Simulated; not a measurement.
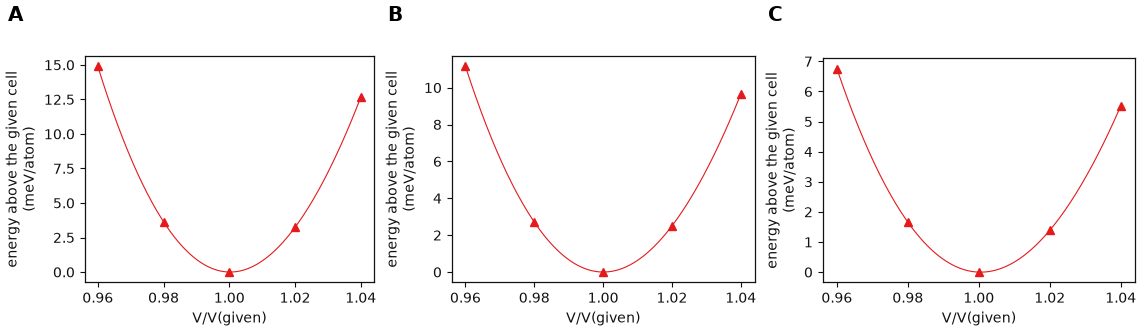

Each panel shows the energy above the given cell against V/V(given) for one of these solids: GaN, P6_3mc (No. 186), 11.5 Å³/atom; LiHfSe₂, P-3m1 (No. 164), 18.3 Å³/atom; TaP, I4_1/amd (No. 141), 15.1 Å³/atom.

Calculation: plane-wave density functional theory, PAW datasets, Gaussian smearing 0.05 eV: equation of state, the given zero-pressure cell scaled in volume with shape and atoms relaxed (as far as symmetry leaves them free). Level: revPBE with D3(BJ), no spin polarisation. The state reached is without moments.

### Which panel belongs to which solid?

A is TaP (energy above the given cell from 0.00 meV/atom to 14.89 meV/atom); B is GaN (energy above the given cell from 0.00 meV/atom to 11.15 meV/atom); C is LiHfSe₂ (energy above the given cell from 0.00 meV/atom to 6.76 meV/atom).

For LiHfSe₂, limits of the calculation: no spin-orbit coupling, which matters for these elements.

For TaP, limits of the calculation: no spin-orbit coupling, which matters for these elements.

Cost: 15 of the runs behind this (inputs of 4 atoms) took 2.3 to 9.1 s of wall time each (median 6.9 s), on 4 threads of Arm Neoverse V1 or Arm Neoverse V2. The hosts were shared, so the times are rough. The program was a development build.
